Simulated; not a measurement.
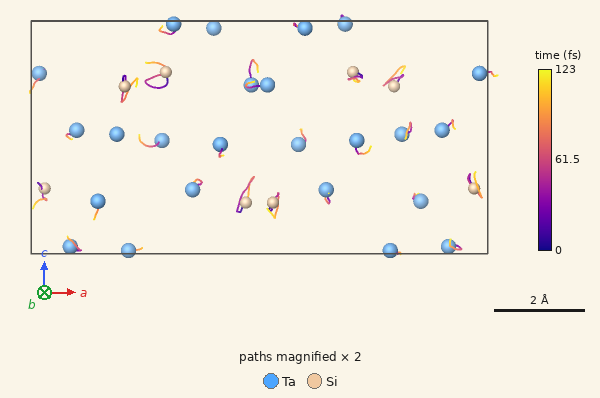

First-principles dynamics of a 32-atom cell of Ta3Si (set up in P4_2/n), 123 fs long. It starts from the last geometry of an earlier run, with fresh velocities. Lines trace each atom's path, coloured by time; spheres stand at the starting positions. The excursions are magnified 2 times. Seen along the b axis in the simulation cell.

Method: DFT PBEsol, scalar-relativistic, plane waves, PAW. Run with plane-wave cutoff 420 eV; k-point mesh 2 × 2 × 4; Fermi-Dirac smearing 0.0948 eV; volume 1.03 times that of the reference cell; Langevin thermostat (NVT); set temperature 1100 K; time step 3 fs; friction 0.02 per fs.

The input:
```yaml
crystal:
  lattice:
    - [10.2249756381, 0.0, 0.0]
    - [0.0, 10.2249756381, 0.0]
    - [0.0, 0.0, 5.2109256175]
  atoms:
    - { symbol: Ta, position: [0.6463699907, 0.5177955066, 0.2747154018] }
    - { symbol: Ta, position: [0.0856282235, 0.4001620143, 0.0305773128] }
    - { symbol: Ta, position: [0.8122063991, 0.7133618633, 0.5133750273] }
    - { symbol: Ta, position: [0.5856282235, 0.9001620143, 0.4694226872] }
    - { symbol: Ta, position: [0.0177955066, 0.8536300093, 0.7747154018] }
    - { symbol: Ta, position: [0.1463699907, 0.0177955066, 0.2252845982] }
    - { symbol: Ta, position: [0.6877936009, 0.7866381367, 0.9866249727] }
    - { symbol: Ta, position: [0.1877936009, 0.2866381367, 0.5133750273] }
    - { symbol: Ta, position: [0.2133618633, 0.6877936009, 0.0133750273] }
    - { symbol: Ta, position: [0.9001620143, 0.4143717765, 0.5305773128] }
    - { symbol: Ta, position: [0.2866381367, 0.8122063991, 0.4866249727] }
    - { symbol: Ta, position: [0.5177955066, 0.3536300093, 0.7252845982] }
    - { symbol: Ta, position: [0.4822044934, 0.6463699907, 0.7252845982] }
    - { symbol: Ta, position: [0.9822044934, 0.1463699907, 0.7747154018] }
    - { symbol: Ta, position: [0.3122063991, 0.2133618633, 0.9866249727] }
    - { symbol: Ta, position: [0.4001620143, 0.9143717765, 0.9694226872] }
    - { symbol: Ta, position: [0.7866381367, 0.3122063991, 0.0133750273] }
    - { symbol: Ta, position: [0.9143717765, 0.5998379857, 0.0305773128] }
    - { symbol: Ta, position: [0.5998379857, 0.0856282235, 0.9694226872] }
    - { symbol: Ta, position: [0.4143717765, 0.0998379857, 0.4694226872] }
    - { symbol: Ta, position: [0.8536300093, 0.9822044934, 0.2252845982] }
    - { symbol: Ta, position: [0.7133618633, 0.1877936009, 0.4866249727] }
    - { symbol: Ta, position: [0.3536300093, 0.4822044934, 0.2747154018] }
    - { symbol: Ta, position: [0.0998379857, 0.5856282235, 0.5305773128] }
    - { symbol: Si, position: [0.7949676618, 0.97039159, 0.7194514946] }
    - { symbol: Si, position: [0.97039159, 0.2050323382, 0.2805485054] }
    - { symbol: Si, position: [0.02960841, 0.7949676618, 0.2805485054] }
    - { symbol: Si, position: [0.2949676618, 0.47039159, 0.7805485054] }
    - { symbol: Si, position: [0.52960841, 0.2949676618, 0.2194514946] }
    - { symbol: Si, position: [0.2050323382, 0.02960841, 0.7194514946] }
    - { symbol: Si, position: [0.47039159, 0.7050323382, 0.2194514946] }
    - { symbol: Si, position: [0.7050323382, 0.52960841, 0.7805485054] }
basis:
  ecutwfc: 420
kpoints:
  mp_grid: { grid: [2, 2, 4], shift: [0.5, 0.5, 0.5] }
hamiltonian:
  xc: pbesol
scf:
  occupations: { method: fermi_dirac, width: 0.0948 }
  lower_state_search: "off"
  convergence: { dr2_threshold: 1.0e-07 }
output:
  forces: true
  stress: true
md:
  timestep: 3.0
  n_steps: 41
  ensemble: nvt_langevin
  temperature: 1100.0
  initial_velocities: maxwell_boltzmann
  seed: 30884
  friction: 0.02
```

Command:
```bash
dft run input.yaml --threads 4 --pin off --max-ram 9216MiB --backend cpu --events-out ev --progress --plain --runs-dir out
```

**Describe the motion.**

Root-mean-square distances from the starting positions over the second half, with the common drift of all atoms taken out: Si 0.19 Å, Ta 0.16 Å. The run lasts only 123 fs, too short to tell vibration from diffusion. Over the second half the temperature averages 950 K (spread ±142 K). The potential energy still changes at the end, so equilibrium isn't shown. The potential energy in the second half lies on average 112 meV per atom above the first frame. The mean pressure there is −2.3 GPa.

The run took 30 min on 4 threads of Intel(R) Xeon(R) Processor @ 2.50GHz (Skylake/Cascade Lake) (shared host), peak memory 2.9 GiB.
